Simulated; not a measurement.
**Run report: Ge18Si19, geometry relaxation (part 1 of 3)**

- system: Ge18Si19 (defect cell, 37 atoms in the cell)
- method: DFT PBE, scalar-relativistic, plane waves, PAW, no spin polarisation

The structure derives from a Materials Project entry. It belongs to a series of runs on one base structure; here: Si interstitial, charge +0, atoms relaxed at the host's cell.

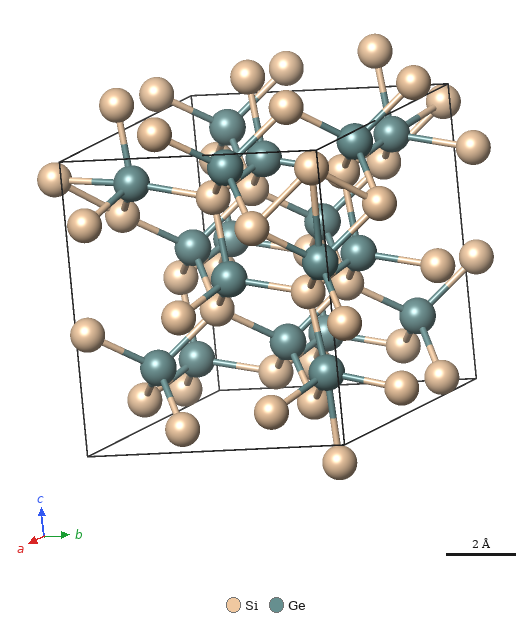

**Figure 1.** The structure as given in the input (ball-and-stick view of the cell of the calculation, seen slightly off an axis; bonded neighbours outside the cell are drawn too). An atom can appear more than once, as a periodic image.

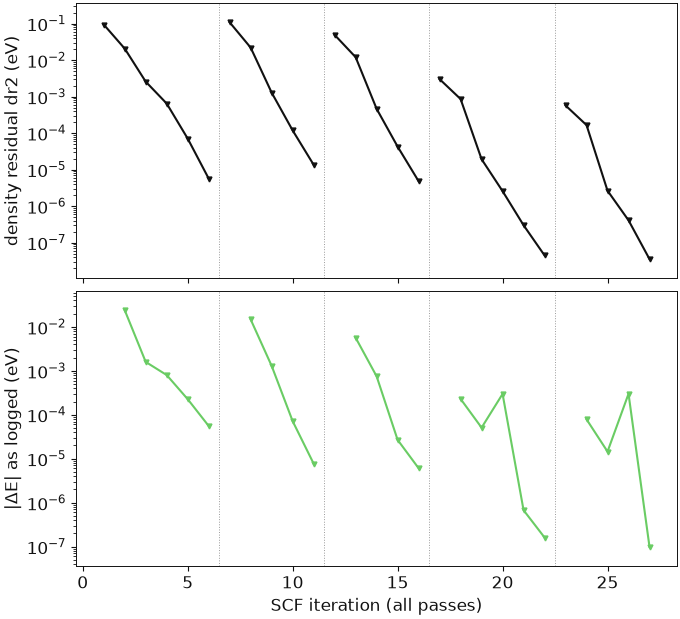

**Figure 2.** Convergence of the self-consistent field: density residual dr2 and size of the energy change against the SCF iteration. The dotted lines part the SCF passes of the relaxation: geometry steps, rejected trials and re-solves on a re-selected basis. The 5 passes take 5 to 6 iterations each, 27 in all.

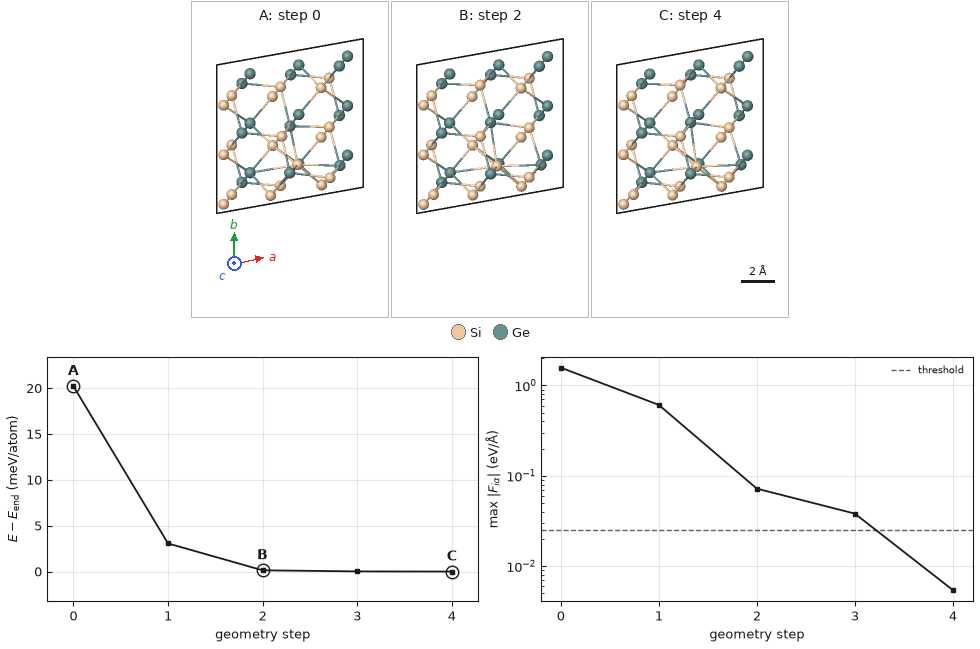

**Figure 3.** Frames of the relaxation (ball-and-stick view of the cell of the calculation (origin shifted), along the c axis) above the curves, on which the letters mark them (the first geometry is step 0 here and step 1 in the log).

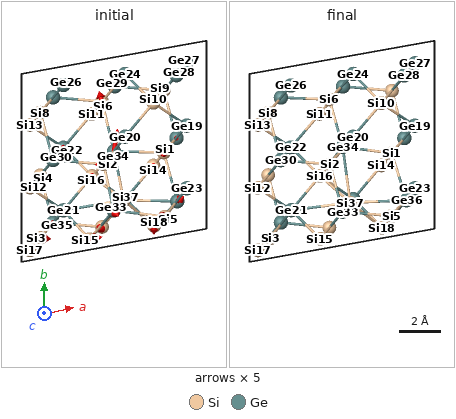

**Figure 4.** Before (left) and after (right) the relaxation, at one scale (ball-and-stick view of the cell of the calculation (origin shifted), along the c axis). The red arrows give the displacements, magnified 5 times. Over 4 geometry steps the energy falls by 20.2 meV per atom. Largest force component: 1.6 eV/Å at the start, 0.0054 eV/Å at the end. The largest move is that of Ge34, 0.23 Å. Largest moves by element: Ge 0.23 Å, Si 0.15 Å. The lattice vectors keep their values. Distances before and after: Ge34–Si37 2.443 → 2.771 Å, Si15–Si37 2.693 → 2.497 Å, Si18–Ge36 2.300 → 2.458 Å, Ge36–Si37 2.628 → 2.771 Å. Among the angles that change: Si2–Ge34–Si16 115.8° → 106.8°, Ge34–Si1–Ge36 105.6° → 114.1°, Si1–Ge34–Si6 103.9° → 112.1°. (Atoms are counted from 1 in the order of the input.)

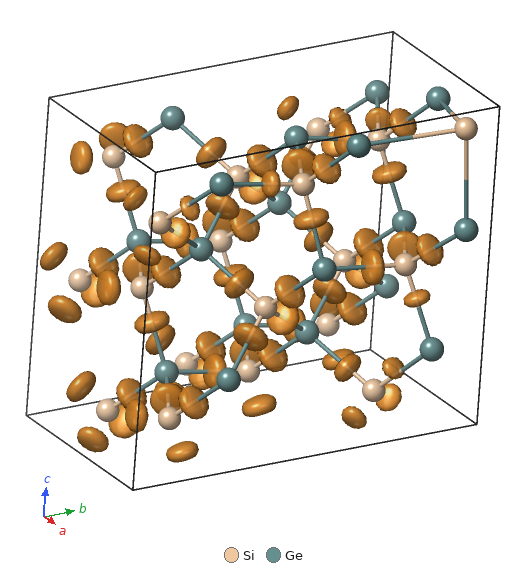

**Figure 5.** Isosurface of the ELF at 0.85 (orange), seen slightly off an axis. Only the valence region is drawn (cores and ρ < 0.01 e/Å³ removed). Sticks mark near contacts. The outline is the calculation cell. Along the contacts the grid gives the following. Si–Ge (2.39 Å): the ELF peaks at about 0.90 between the atoms, as expected for localised, shared-pair bonding. Si–Si (2.50 Å): the ELF peaks at about 0.80 between the atoms, as expected for localised, shared-pair bonding. In a PAW calculation such maps are meaningful between the atoms, not at the nuclei.

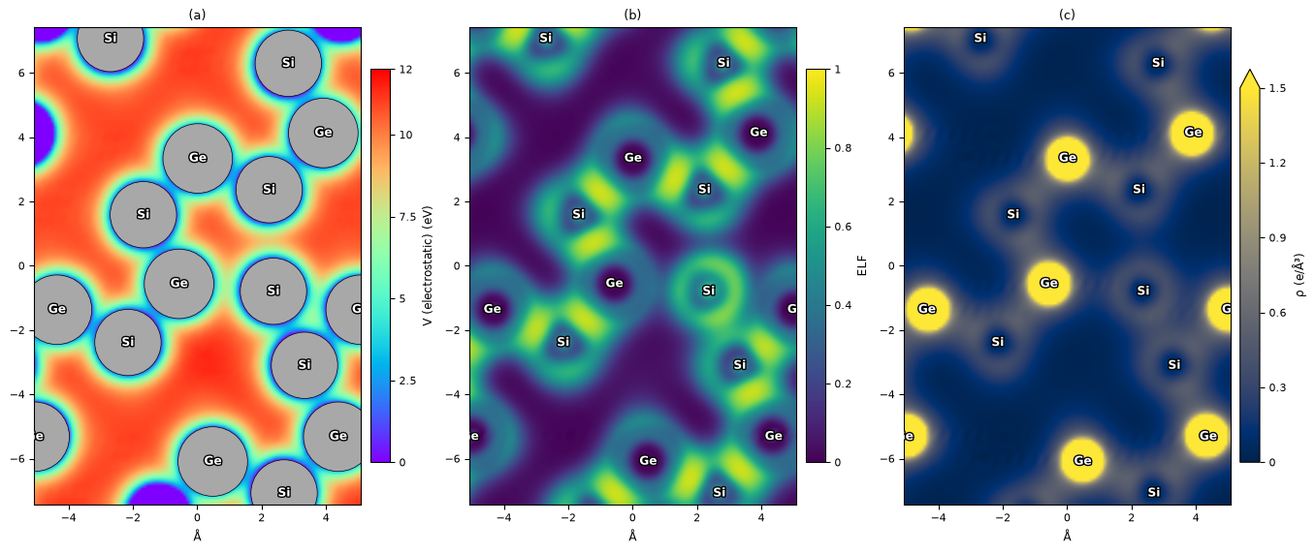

**Figure 6.** (a) electrostatic potential energy of an electron; (b) ELF; (c) valence charge density (pseudo) on the (101̄) plane of the calculation cell. Grey discs, where drawn, cover atomic cores. Si–Ge (2.42 Å): ρ at the midpoint is about 0.53 e/Å³; the ELF peaks at about 0.95 between the atoms (a shared electron pair). Si–Ge (2.77 Å): ρ is about 0.27 e/Å³ halfway; the ELF peaks at about 0.75 in the valence shell of Si, 0.9 Å from its nucleus, and drops to about 0.30 between the two atoms. The density dies away to nearly zero in the voids. Outside the cores the potential energy rises away from the atoms and is highest about 2.4 Å from the nearest atoms; outside the discs it spans about 11 eV, and its zero is arbitrary.

The input and output of the run follow.

## The input
```yaml
crystal:
  lattice:
    - [5.9144535518, -3.4147113502, -6.5099937871]
    - [-5.9144535518, -3.4147113502, -6.5099937871]
    - [0.0, 6.8294227005, -6.5099937871]
  atoms:
    - { symbol: Si, position: [0.1536285956, 0.1562846813, 0.812317234] }
    - { symbol: Si, position: [0.8286598768, 0.151127779, 0.1481099922] }
    - { symbol: Si, position: [0.4862315631, 0.8195648964, 0.8195648964] }
    - { symbol: Si, position: [0.4862315631, 0.1528982298, 0.4862315631] }
    - { symbol: Si, position: [0.1588154997, 0.8140449669, 0.1538972186] }
    - { symbol: Si, position: [0.8195648964, 0.4862315631, 0.8195648964] }
    - { symbol: Si, position: [0.8195648964, 0.8195648964, 0.4862315631] }
    - { symbol: Si, position: [0.4862315631, 0.4862315631, 0.1528982298] }
    - { symbol: Si, position: [0.1528982298, 0.4862315631, 0.4862315631] }
    - { symbol: Si, position: [0.0973426742, 0.4306760076, 0.0973426742] }
    - { symbol: Si, position: [0.7640093409, 0.4306760076, 0.4306760076] }
    - { symbol: Si, position: [0.4306760076, 0.0973426742, 0.0973426742] }
    - { symbol: Si, position: [0.4306760076, 0.4306760076, 0.7640093409] }
    - { symbol: Si, position: [0.0973426742, 0.0973426742, 0.4306760076] }
    - { symbol: Si, position: [0.7516888403, 0.7661272844, 0.0985171996] }
    - { symbol: Si, position: [0.7657520413, 0.0998034249, 0.7624735129] }
    - { symbol: Si, position: [0.4306760076, 0.7640093409, 0.4306760076] }
    - { symbol: Si, position: [0.1010479516, 0.7756532921, 0.7659172962] }
    - { symbol: Ge, position: [0.2776576591, 0.2776576591, 0.9443243258] }
    - { symbol: Ge, position: [0.9443243258, 0.2776576591, 0.2776576591] }
    - { symbol: Ge, position: [0.6109909924, 0.9443243258, 0.9443243258] }
    - { symbol: Ge, position: [0.6109909924, 0.2776576591, 0.6109909924] }
    - { symbol: Ge, position: [0.2776576591, 0.9443243258, 0.2776576591] }
    - { symbol: Ge, position: [0.9443243258, 0.6109909924, 0.9443243258] }
    - { symbol: Ge, position: [0.9443243258, 0.9443243258, 0.6109909924] }
    - { symbol: Ge, position: [0.6109909924, 0.6109909924, 0.2776576591] }
    - { symbol: Ge, position: [0.2776576591, 0.6109909924, 0.6109909924] }
    - { symbol: Ge, position: [0.2221021036, 0.5554354369, 0.2221021036] }
    - { symbol: Ge, position: [0.8887687702, 0.5554354369, 0.5554354369] }
    - { symbol: Ge, position: [0.5554354369, 0.2221021036, 0.2221021036] }
    - { symbol: Ge, position: [0.5554354369, 0.5554354369, 0.8887687702] }
    - { symbol: Ge, position: [0.2221021036, 0.2221021036, 0.5554354369] }
    - { symbol: Ge, position: [0.8829757059, 0.8957633647, 0.22349606] }
    - { symbol: Ge, position: [0.8843783423, 0.2100784202, 0.8925572411] }
    - { symbol: Ge, position: [0.5554354369, 0.8887687702, 0.5554354369] }
    - { symbol: Ge, position: [0.226095821, 0.8843332271, 0.8851850281] }
    - { symbol: Si, position: [0.9365166871, 0.9410686993, 0.9278146935] }
  host:
    lattice:
      - [3.9429690345, 0.0, 0.0]
      - [-1.9714845173, 3.4147113502, 0.0]
      - [0.0, 0.0, 6.5099937871]
    atoms:
      - { symbol: Si, position: [0.6666666667, 0.3333333333, 0.874638644] }
      - { symbol: Si, position: [0.3333333333, 0.6666666667, 0.374638644] }
      - { symbol: Ge, position: [0.6666666667, 0.3333333333, 0.500360356] }
      - { symbol: Ge, position: [0.3333333333, 0.6666666667, 0.000360356] }
basis:
  ecutwfc: 420
  xc_grid: 2
kpoints:
  mp_grid: { grid: [2, 2, 2], shift: [0.5, 0.5, 0.5] }
hamiltonian:
  xc: pbe
scf:
  occupations: { method: gaussian, width: 0.02 }
output:
  forces: true
  stress: false
  eigenvalues: true
  charged_corrections:
    defect_position: [0.94047619, 0.94047619, 0.94047619]
    epsilon: [[14.1614, 0.0, 0.0], [0.0, 14.1614, 0.0], [0.0, 0.0, 15.2747]]
  write_density: true
  write_potential: true
  elf: true
  volumetric_format: npy
relax:
  adjacent_minimum: "off"
  f_tol: 0.025
  max_steps: 45
```

Command:
```bash
dft run input.yaml --threads 4 --pin off --max-ram 10240MiB --backend cpu --events-out ev --progress --plain --runs-dir out
```

## Output
```
Engine: dft, x86_64-unknown-linux-gnu
Pseudopotentials: kind: paw
Pseudopotential: Si, paw, valence charge 4, recommended cutoff 420 eV (normal), Si.paw
Pseudopotential: Ge, paw, valence charge 14, recommended cutoff 420 eV (normal), Ge.paw
Functional definition: PBE
  parameter kappa = 0.804
  parameter beta = 0.06672455060314922
  exchange = pbe_x(kappa = kappa, mu = beta*pi^2/3)
  correlation = pbe_c(beta = beta)
Crystal: 37 atoms, lattice volume = 788.861 Å³
Basis set: ecut = 420 eV, 15405 PW (Γ), exchange–correlation on 128×128×128 points (8 copies of the dense FFT grid, shifted against one another)
Bands: 201, of which v1, the nominal top of the filled ones, is band 164 counted from 1 (163 counted from 0)
Symmetry: 1 space group operations
Space group: P1 (ITA 1), of the structure as read, at distance tolerance 9.2e-5 Å
k-points: 4 of 8 (time reversal used)
Non-local potential: Si, projectors of the file, l = 0: 2, l = 1: 2, l = 2: 2
Non-local potential: Ge, projectors of the file, l = 0: 2, l = 1: 2, l = 2: 3, l = 3: 1
PAW form: soft (Blöchl's): semilocal exchange-correlation on the pseudo side does not see the compensation charge
PAW one-centre angular grid: Si, 110 points (default); XC on 64 Gauss nodes
PAW one-centre angular grid: Ge, 590 points (default); XC on 64 Gauss nodes
Initial density: superposition of atomic densities (neutral atoms: chi_scale 0, normalization atom), corrected by the library's trained network
Initial wavefunctions: pseudopotential atomic-orbital guess
Functional: x = pbe(κ = 0.804, μ = 0.2195149727645171), c = pbe(β = 0.06672455060314922)
SCF iter   1: F=—  HF=-89384.572696 eV  |F-HF|=—  |Δ(HF+E_count)|=         —  Δρ=2.08e-3  dr2=9.40e-2  ethr=1.77e-3  ⟨swp⟩=6.0  Hψ=3106  notcnv=0  defer=17
preconditioner: auto → Resta (q_TF=auto, 2.357 Å⁻¹)  ε∞=5.1  [insulator: Δε(μ)=0.190 eV  Ē_g=7.901 eV  σ=0.020 eV  W_gap=1.00  n_scr=196 (ndim 8)  ℏωp=16.1 eV  f_vac=0.014  D(μ)=0.00/eV (n_scr^D=0)  ε∞_Penn≈5.1]
SCF iter   2: F=—  HF=-89384.548817 eV  |F-HF|=—  |Δ(HF+E_count)|=   2.39e-2  Δρ=1.25e-3  dr2=2.06e-2  ethr=2.87e-5  ⟨swp⟩=2.8  Hψ=1623  notcnv=0  defer=122
SCF iter   3: F=—  HF=-89384.547223 eV  |F-HF|=—  |Δ(HF+E_count)|=   1.59e-3  Δρ=4.86e-4  dr2=2.56e-3  ethr=6.29e-6  ⟨swp⟩=2.0  Hψ=1364  notcnv=0  defer=122
SCF iter   4: F=—  HF=-89384.546424 eV  |F-HF|=—  |Δ(HF+E_count)|=   7.99e-4  Δρ=2.02e-4  dr2=6.43e-4  ethr=7.82e-7  ⟨swp⟩=2.0  Hψ=1338  notcnv=0  defer=122
SCF iter   5: F=—  HF=-89384.546651 eV  |F-HF|=—  |Δ(HF+E_count)|=   2.26e-4  Δρ=6.81e-5  dr2=7.05e-5  ethr=1.96e-7  ⟨swp⟩=2.0  Hψ=978  notcnv=0  defer=122
SCF iter   6: F=-89384.546709 eV  HF=-89384.546706 eV  |F-HF|=2.88e-6  |Δ(HF+E_count)|=   5.55e-5  Δρ=1.98e-5  dr2=5.66e-6  ethr=4.76e-9  ⟨swp⟩=16.2  Hψ=8026  notcnv=0
SCF 1 converged in 6 iterations: F = -89384.546709 eV  dr2 = 5.66e-6
  greatest PAW one-centre occupation: 0.998 electrons in one spin orbital (limit 2), on the Ge atom at site 24 (counted from 0), in its partial waves of l = 2
relax step   1: F+E_penalty+E_count = -89384.54670927 eV  Δ(F+E_penalty+E_count) = +0.000e0 eV  max|allowed force component| = 1.577e0 eV/Å  Δτ_max = 0.0000 Å  (6 SCF iters, dr2 threshold 1.56e-5 eV, accepted)
Initial density: handed on by an earlier stage of this run
Initial wavefunctions: those handed on with the density
iter 1 solved again at ethr=3.22e-5 eV; its pass at ethr=3.10e-3 eV (dr2=1.06e-1 eV) is discarded
SCF iter   1: F=—  HF=-89385.197286 eV  |F-HF|=—  |Δ(HF+E_count)|=         —  Δρ=3.67e-3  dr2=1.08e-1  ethr=3.22e-5  ⟨swp⟩=2.0  Hψ=2617  notcnv=0  defer=124
preconditioner: auto → Resta (q_TF=auto, 2.357 Å⁻¹)  ε∞=5.1  [insulator: Δε(μ)=0.239 eV  Ē_g=7.905 eV  σ=0.020 eV  W_gap=1.00  n_scr=196 (ndim 8)  ℏωp=16.1 eV  f_vac=0.015  D(μ)=0.00/eV (n_scr^D=0)  ε∞_Penn≈5.1]
SCF iter   2: F=—  HF=-89385.182616 eV  |F-HF|=—  |Δ(HF+E_count)|=   1.47e-2  Δρ=1.95e-3  dr2=2.19e-2  ethr=3.22e-5  ⟨swp⟩=3.0  Hψ=886  notcnv=0  defer=124
SCF iter   3: F=—  HF=-89385.181322 eV  |F-HF|=—  |Δ(HF+E_count)|=   1.29e-3  Δρ=4.09e-4  dr2=1.28e-3  ethr=6.69e-6  ⟨swp⟩=2.0  Hψ=956  notcnv=0  defer=124
SCF iter   4: F=—  HF=-89385.181393 eV  |F-HF|=—  |Δ(HF+E_count)|=   7.14e-5  Δρ=1.01e-4  dr2=1.18e-4  ethr=3.91e-7  ⟨swp⟩=2.0  Hψ=1357  notcnv=0  defer=124
SCF iter   5: F=-89385.181393 eV  HF=-89385.181401 eV  |F-HF|=8.29e-6  |Δ(HF+E_count)|=   7.70e-6  Δρ=3.77e-5  dr2=1.35e-5  ethr=3.05e-8  ⟨swp⟩=15.0  Hψ=6917  notcnv=0
SCF 2 converged in 5 iterations: F = -89385.181393 eV  dr2 = 1.35e-5
relax step   2: F+E_penalty+E_count = -89385.18139273 eV  Δ(F+E_penalty+E_count) = -6.347e-1 eV  max|allowed force component| = 6.097e-1 eV/Å  Δτ_max = 0.1091 Å  (5 SCF iters, dr2 threshold 1.00e-4 eV, accepted)
```

Timing: the PBE relaxation behind this (37 atoms in its input) took 2.2 min on 4 threads of Intel Xeon Platinum 8488C (Sapphire Rapids), with a peak memory of 2.9 GiB. The machine was shared, and the program was a development build.
